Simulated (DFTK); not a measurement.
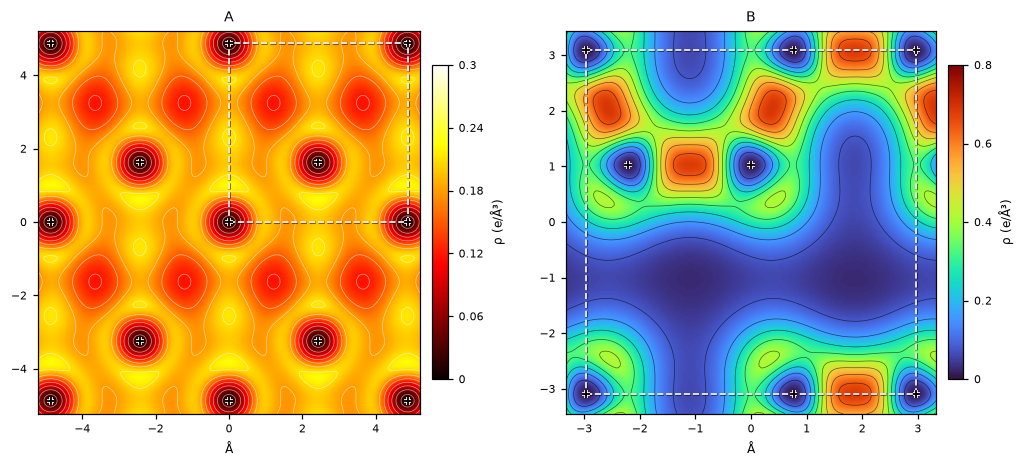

The valence electron density of 2 systems, each on a plane through atoms (crosses mark nuclei in the plane).

These are results of DFTK, Kohn-Sham DFT of a periodic cell, PBE, dojo.nc.sr.PBE.v0_4_1.standard.upf, not measurements.

System 1: Si, the (110) plane of the conventional cell. Space group P6₃/mmc; a cell that goes back to a database of computed crystals (as listed there, or changed since), not necessarily the ambient phase; computed pressure about 30 GPa in this cell.

```
Si
1.0
     3.57256    0.00000    0.00000
    -1.78628    3.09392    0.00000
     0.00000    0.00000    5.94607
Si
4
Direct
  0.66667 0.33333 0.93566
  0.33333 0.66667 0.43566
  0.66667 0.33333 0.56434
  0.33333 0.66667 0.06434
```

System 2: Al, the (110) plane of the conventional cell. Space group P6₃/mmc; a cell that goes back to a database of computed crystals (as listed there, or changed since), not necessarily the ambient phase.

```yaml
crystal:
  lattice:
    - [2.81246, 0.00000, 0.00000]
    - [-1.40623, 2.43566, 0.00000]
    - [0.00000, 0.00000, 4.86685]
  atoms:
    - { symbol: Al, position: [0.33333, 0.66667, 0.25000] }
    - { symbol: Al, position: [0.66667, 0.33333, 0.75000] }
```

Match each panel to its system.

Answer. Panel A is system 2, Al: the plane holds Al. Al–Al (2.93 Å): ρ at the midpoint is about 0.19 e/Å³. Panel B is system 1, Si: the plane holds Si. Si–Si (2.20 Å): ρ is about 0.69 e/Å³ halfway.

Wall times: PBE single point (2 atoms), 47 s; PBE cell relaxation (4 atoms), 3.4 min. They ran on one thread of Intel Xeon 6975P-C (Granite Rapids). Launch command: `julia --threads=1 run.jl`. Each time covers all that its run computed. The hosts were shared with other jobs.
